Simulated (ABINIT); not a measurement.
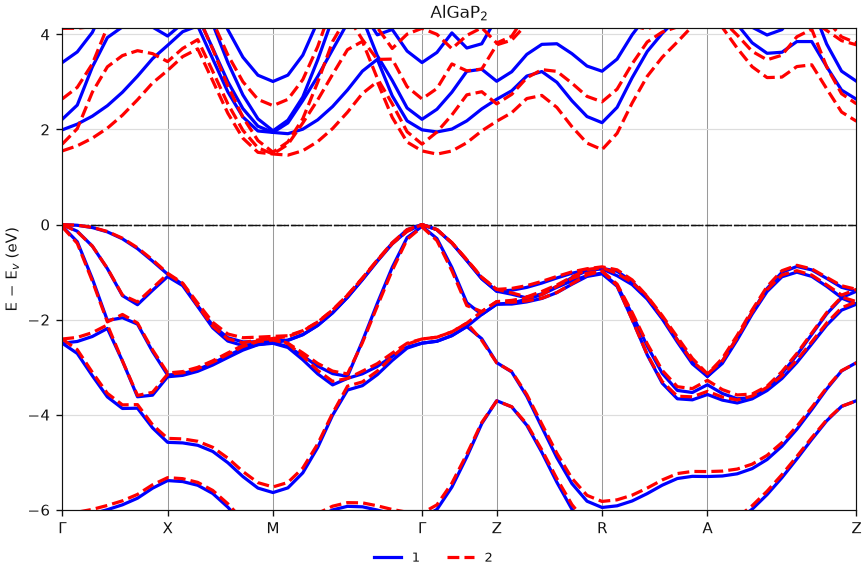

Band structures of AlGaP2, space group P-4m2, 4 atoms in the cell (a = 3.865 Å, c = 5.456 Å (tetragonal axes)), by two methods on the same cell. Each is counted from its own valence-band top.

Which curve is which? The methods: LDA, r2SCAN.

1 is r2SCAN; 2 is LDA. r2SCAN gives a gap of 1.91 eV along the path and LDA gives a gap of 1.46 eV along the path.

Settings. r2SCAN: JTH PAW PBE v2.0, no spin polarisation, no spin-orbit coupling, 7×7×5 k mesh, 653 eV cutoff, Fermi-Dirac smearing of 0.05 eV (ABINIT 10.8.3 (patched build)). LDA: JTH PAW LDA v2.0, no spin polarisation, no spin-orbit coupling, 7×7×5 k mesh, 544 eV cutoff, Fermi-Dirac smearing of 0.05 eV (ABINIT 10.8.3 (patched build)).

Bands are joined in order of energy. LDA, GGA and most meta-GGA functionals understate gaps. The cell comes from a database of computed structures, and whether it is the stable form of this composition wasn't checked. r2SCAN: the PAW data sets were made with another functional.

Wall time of the runs with 4 atoms in the input: LDA band structure, 64 s; r2SCAN band structure, 4.5 min. They ran on one thread of Arm Neoverse V2. Launch command: `abinit run.abi > log 2>&1`. The times give a sense of scale, and aren't a controlled comparison. The hosts were shared with other jobs.
